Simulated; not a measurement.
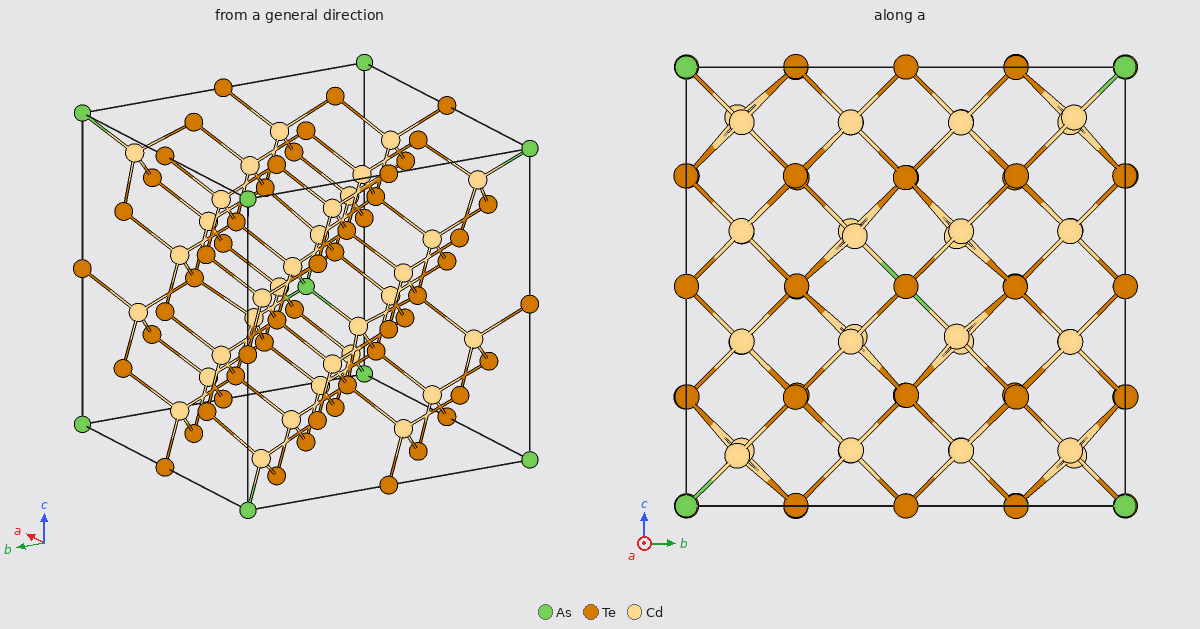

This ball-and-stick model is shown from a general direction and along the a axis. The wireframe shows the drawn cell (a repeat of the simulation cell).

Connected in the drawing: As–Cd up to 3.35 Å, Cd–Te up to 3.61 Å (cut-off distances).

The composition is Cd$_{16}$Te$_{15}$As.

Q: Give the coordination environment of Te.

A: Four Cd in a tetrahedral arrangement.

Q: What does the coordination shell of As look like?

A: Four Cd in a tetrahedral arrangement.

Q: Does the bonding give isolated units, chains, sheets or a framework?

A: The bonds build a three-dimensional framework.

The structure was taken from a structure listed in the Materials Project, repeated into a supercell with a point defect put in. The atoms were relaxed in a fixed cell with the program, DFT PBE, scalar-relativistic, plane waves, PAW.

Timing: the PBE relaxation behind this (32 atoms in its input) took 20 min of wall time on 4 threads of Intel Xeon at 2.7 GHz, with a peak memory of 7.2 GiB. The host was shared, so the time is rough. The program was a development build.
